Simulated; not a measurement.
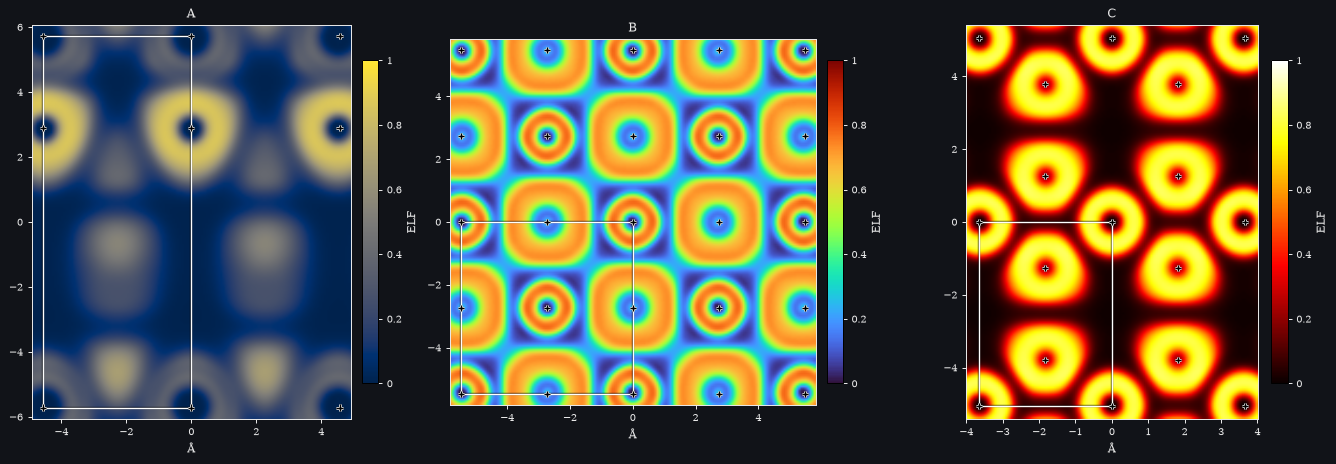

The ELF of 3 systems, each on a plane through atoms (crosses mark nuclei in the plane).

Theory: DFT, HSE06, plane waves, PAW.

System 1: ZrO2, the (010) plane of the conventional cell. Space group I4/mmm; started from the fluorite prototype, which need not be the ambient phase; changed on purpose from its base cell (epitaxial xy strain +1.6%); computed pressure about −9 GPa in this cell.

```yaml
crystal:
  lattice:
    - [2.58517, -2.58517, 0.00000]
    - [2.58517, 2.58517, 0.00000]
    - [0.00000, 0.00000, 5.06115]
  atoms:
    - { symbol: Zr, position: [0.00000, 0.00000, 0.00000] }
    - { symbol: Zr, position: [0.50000, 0.50000, 0.50000] }
    - { symbol: O, position: [0.00000, 0.50000, 0.25000] }
    - { symbol: O, position: [0.50000, 0.00000, 0.75000] }
    - { symbol: O, position: [0.50000, 0.00000, 0.25000] }
    - { symbol: O, position: [0.00000, 0.50000, 0.75000] }
```

System 2: SnS, the (010) plane of the conventional cell. Space group R3m; started from the zincblende prototype, which need not be the ambient phase; changed on purpose from its base cell (epitaxial 111 strain -0.3%).

```cif
data_structure
_symmetry_space_group_name_H-M 'P 1'
_symmetry_Int_Tables_number 1
_cell_length_a 4.5662
_cell_length_b 4.5662
_cell_length_c 11.4315
_cell_angle_alpha 90.000
_cell_angle_beta 90.000
_cell_angle_gamma 120.000
_cell_volume 206.42
loop_
_atom_site_label
_atom_site_type_symbol
_atom_site_fract_x
_atom_site_fract_y
_atom_site_fract_z
_atom_site_occupancy
Sn1 Sn 0.00000 0.00000 0.99885 1
Sn2 Sn 0.33333 0.66667 0.66552 1
Sn3 Sn 0.66667 0.33333 0.33218 1
S1 S 0.00000 0.00000 0.75115 1
S2 S 0.33333 0.66667 0.41782 1
S3 S 0.66667 0.33333 0.08448 1
```

System 3: ScAs, the (100) plane of the conventional cell. Space group Fm-3m; started from the measured structure prototype, which need not be the ambient phase.

```
Sc As
1.0
     5.47421    0.00000    0.00000
     0.00000    5.47421    0.00000
     0.00000    0.00000    5.47421
Sc As
4 4
Direct
  0.00000 0.00000 0.00000
  0.50000 0.50000 0.00000
  0.50000 0.00000 0.50000
  0.00000 0.50000 0.50000
  0.50000 0.00000 0.00000
  0.00000 0.50000 0.00000
  0.00000 0.00000 0.50000
  0.50000 0.50000 0.50000
```

> Match each panel to its system.

Panel A is system 2, SnS: the plane holds Sn and S. Sn–S (2.83 Å): the ELF peaks at about 0.85 in the valence shell of S, 0.8 Å from its nucleus, and drops to about 0.30 between the two atoms. Panel B is system 3, ScAs: the plane holds Sc and As. Sc–As (2.74 Å): the ELF peaks at about 0.75 in the valence shell of As, 1.1 Å from its nucleus, and is about 0.50 at the midpoint. Panel C is system 1, ZrO2: the plane holds Zr and O. Zr–O (2.22 Å): the ELF peaks at about 0.85 in the valence shell of O, 0.6 Å from its nucleus, and drops to about 0.20 between the two atoms; no shared electron pair shows on this line.

Cost: 3 timed runs behind this (HSE06 single point; inputs of 2 to 3 atoms) took 8 to 69 s of wall time each, on 4 threads (processor not recorded). Launch command: `dft run input.yaml --threads 4 --pin off --max-ram 3686MiB --backend cpu --events-out ev --progress --plain --runs-dir out`. The program was a development build.
